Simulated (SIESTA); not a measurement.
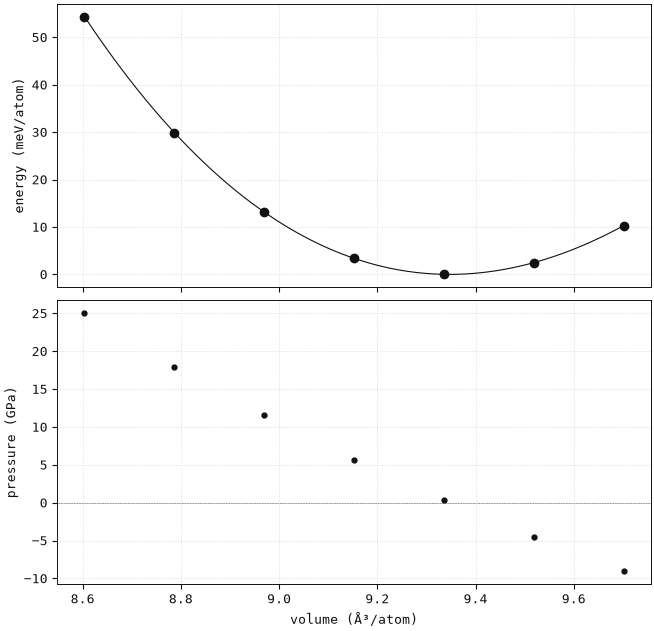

**Figure.** Energy and pressure against volume for C, space group C2/m (No. 12).

A third-order Birch–Murnaghan fit gives V0 = 9.35 Å³/atom, B0 = 260 GPa and B′ = 3.6. The energy is 54.38 meV/atom at volume 8.6036 Å³/atom and 10.30 meV/atom at 9.7019 Å³/atom; the lowest computed point is at volume 9.3358 Å³/atom (0.01 meV/atom). The pressure falls from 25.00 GPa at volume 8.6036 Å³/atom to −9.04 GPa at 9.7019 Å³/atom, and changes sign near 9.35 Å³/atom.

Calculation (SIESTA 5.4.2): DFT in numerical atomic orbitals with pseudopotentials, no spin polarisation; energies at scaled volumes of the given cell, shape and fractions fixed, counted from the fit's minimum, third-order Birch-Murnaghan fit. Level: LDA.

k mesh 13×13×8; occupations Fermi–Dirac; smearing width 0.05 eV; potentials PseudoDojo 0.4 standard, converted to PSML, two zetas on semicore shells; program settings basis DZP, mesh cutoff 500 Ry.

Cell as given: a = 2.456 Å, b = 2.456 Å, c = 3.765 Å, α = 108.50°, β = 108.50°, γ = 60.00°; 2 atoms.

Keep in mind: mulliken charges mean little with such far-reaching orbitals; the atomic fractions, and in a volume scan the shape, are frozen while scaling, which makes layered, chain and framework solids too stiff.

Time and hardware: a run of the LDA equation of state behind this (2 atoms in its input) took 2.9 min of wall time on one thread of Arm Neoverse V1. The host was shared with other jobs, which can slow a run.
